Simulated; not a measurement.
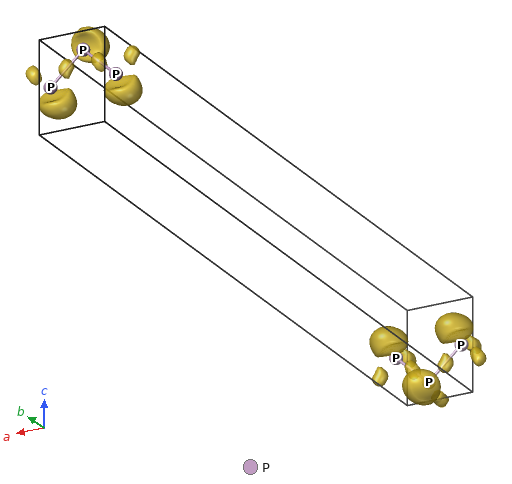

P. Isosurface of the ELF at 0.85 (yellow), seen at an oblique angle. Core shells and regions of very low density are left out. Sticks mark near contacts.

Space group Pmna; a cell that goes back to a database of computed crystals (as listed there, or changed since), not necessarily the ambient phase; started from the database structure prototype, which need not be the ambient phase; changed on purpose from its base cell (hydrostatic strain -1.4%).

Computed with an electronic-structure code, DFT, r2SCAN, plane waves, PAW.

> What do the ELF domains correspond to?

The surface consists of six regions between bonded P–P atoms (shared pairs) and four lobes on P, pointing away from the bonds (lone pairs), counted in one cell of 4 atoms. Any copies at cell faces, edges or corners count once. Profiles from the grid: P–P (2.19 Å): the ELF peaks at about 0.90 between the atoms: localised, covalent bonding. P–P (2.24 Å): the ELF peaks at about 0.90 between the atoms: a shared electron pair.

Cost: the r2SCAN single point behind this (4 atoms in its input) took 37 s of wall time on 4 threads of Arm Neoverse N1, with a peak memory of 1.7 GiB. The host was shared, so the time is rough. The program was a development build.
